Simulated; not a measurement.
SrGaSiH

```yaml
crystal:
  lattice:
    - [4.07110, 0.00000, 0.00000]
    - [-2.03555, 3.52567, 0.00000]
    - [0.00000, 0.00000, 4.48790]
  atoms:
    - { symbol: Sr, position: [0.00000, 0.00000, 0.99080] }
    - { symbol: Ga, position: [0.66667, 0.33333, 0.53649] }
    - { symbol: Si, position: [0.33333, 0.66667, 0.44385] }
    - { symbol: H, position: [0.66667, 0.33333, 0.92575] }
```

Space group P3m1; computed pressure about 7 GPa in this cell.

Level of theory: DFT, PBEsol, PAW with the program's default frozen-core files, scalar-relativistic; relaxation of cell and atoms.

> What will maps of the valence pseudo-density and electron localisation function show?

Ga–H (1.75 Å): the density is about 0.66 e/Å³ at the midpoint; the ELF climbs to about 1 towards the hydrogen.
Sr–H (2.37 Å): the density is about 0.27 e/Å³ at the midpoint; the ELF climbs to about 1 towards the hydrogen.
Sr–Si (3.11 Å): ρ is about 0.15 e/Å³ halfway; the ELF peaks at about 0.75 in the valence shell of Si, 1.0 Å from its nucleus, and drops to about 0.10 between the two atoms.
Sr–Si (3.40 Å): the density is about 0.11 e/Å³ at the midpoint; the ELF peaks at about 0.70 in the valence shell of Si, 1.0 Å from its nucleus, and drops to about 0.10 between the two atoms.

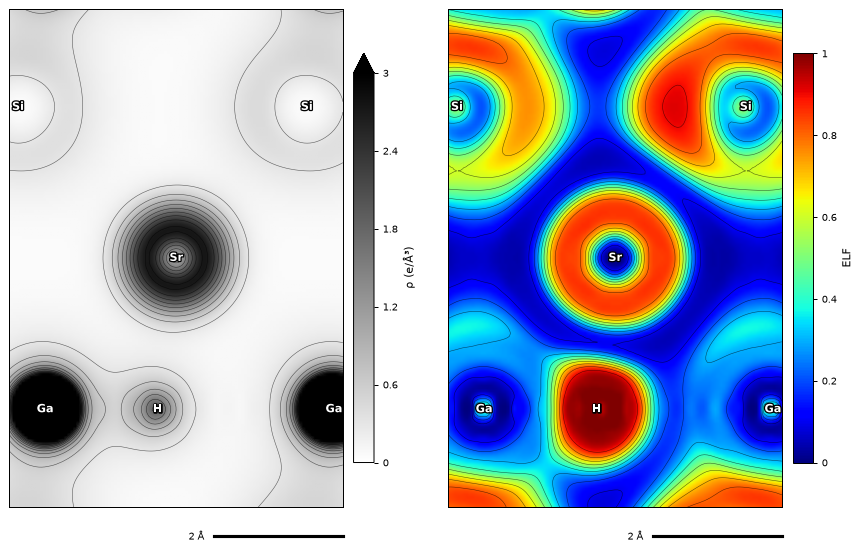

Computed valence pseudo-density and electron localisation function on the (110) plane of the conventional cell, in this order. 

In a PAW calculation such maps are meaningful between the atoms, not at the nuclei.

Timing: the PBEsol relaxation behind this (4 atoms in its input) needed 72 s on one thread of Intel Xeon Platinum 8488C (Sapphire Rapids), with a peak memory of 0.52 GiB. Launch command: `dft run input.yaml --threads 1 --pin off --max-ram 3072MiB --backend cpu --events-out ev --progress --plain --runs-dir out`. The host was shared with other jobs. The program was a development build.
